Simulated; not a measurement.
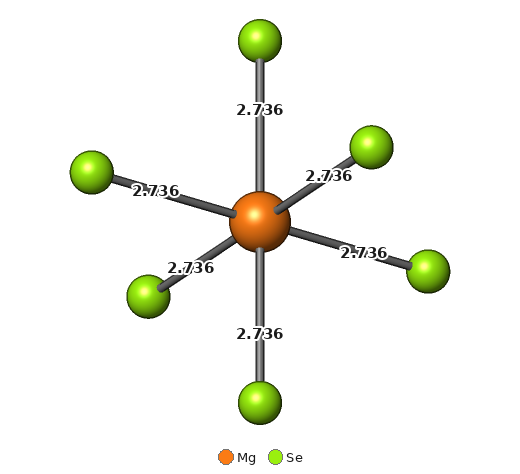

The surroundings of site Mg1 (at 0.000, 0.000, 0.000) in MgSe (Fm-3m), with bond lengths in Å.

Source of the atomic positions: a calculation's input that goes back to an entry of the Crystallography Open Database (an earlier step may have relaxed or displaced it).

```xyz
8
Lattice="5.4726 0.0000 0.0000 0.0000 5.4726 0.0000 0.0000 0.0000 5.4726" Properties=species:S:1:pos:R:3 pbc="T T T"
Mg    0.0000    0.0000    0.0000
Se    2.7363    0.0000    0.0000
Mg    0.0000    2.7363    2.7363
Se    2.7363    2.7363    2.7363
Mg    2.7363    0.0000    2.7363
Se    0.0000    0.0000    2.7363
Mg    2.7363    2.7363    0.0000
Se    0.0000    2.7363    0.0000
```

Bond valence s = exp((R0 − d)/b), R0 fitted to published crystal structures with b = 0.37 Å; R0 in Å: Mg2+–Se 2.317.

Question: Calculate the bond-valence sum of Mg1 from the bonds drawn.

Answer: 6 × 0.322 = 1.93 v.u., against a formal valence of 2: a close match.

Question: And over the whole structure?

Answer:
```csv
site,"x, y, z",formal valence,bond-valence sum,difference
Mg1,"0.000, 0.000, 0.000",+2,1.94,-0.06
Se1,"0.500, 0.000, 0.000",−2,1.94,-0.06
```

These sums include all anions within 5 Å. The global instability index (root mean square of the differences over all atoms) is 0.06 v.u.: little strain. The cell was not relaxed for this table, and a volume that is off by a few per cent shifts all sums together.

Timing: the PBE single point behind this (2 atoms in its input) took 1.3 s (wall time) on 4 threads (processor not recorded). Command: `dft run input.yaml --threads 4 --pin off --max-ram 3686MiB --backend cpu --events-out ev --progress --plain --runs-dir out`. The program was a development build.
